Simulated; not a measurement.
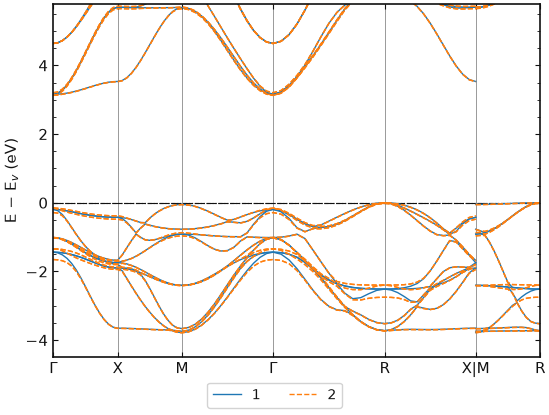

Band structures of cubic perovskite-type BaZrO₃, space group Pm-3m (No. 221), 5 atoms in the cell (cubic a = 4.191 Å), by two methods on the same cell. Each is counted from its own valence-band top.

Question: Which curve is which? The methods: PBEsol, PBEsol+SOC.

Answer: 1 is PBEsol; 2 is PBEsol+SOC. PBEsol gives a gap of 3.16 eV along the path and PBEsol+SOC gives a gap of 3.13 eV along the path. Spin-orbit coupling splits levels that are degenerate without it.

Settings. PBEsol: built-in PAW, no spin polarisation, no spin-orbit coupling, 6×6×6 k mesh, 420 eV cutoff, Fermi-Dirac smearing of 0.05 eV. PBEsol+SOC: built-in PAW, spin-orbit coupling, no magnetisation, 5×5×5 k mesh, 420 eV cutoff, Fermi-Dirac smearing of 0.05 eV.

Bands are joined in order of energy. The PAW data sets were made with another functional. LDA, GGA and most meta-GGA functionals understate gaps.

Time and hardware: of two timed runs behind this (inputs of 5 atoms), the shorter took 1.6 s of wall time and the longer 26 s, on 2 threads of AMD EPYC 9R45 (Zen 5) or Intel Xeon Platinum 8488C (Sapphire Rapids). The hosts were shared, so the times are rough. The program was a development build.
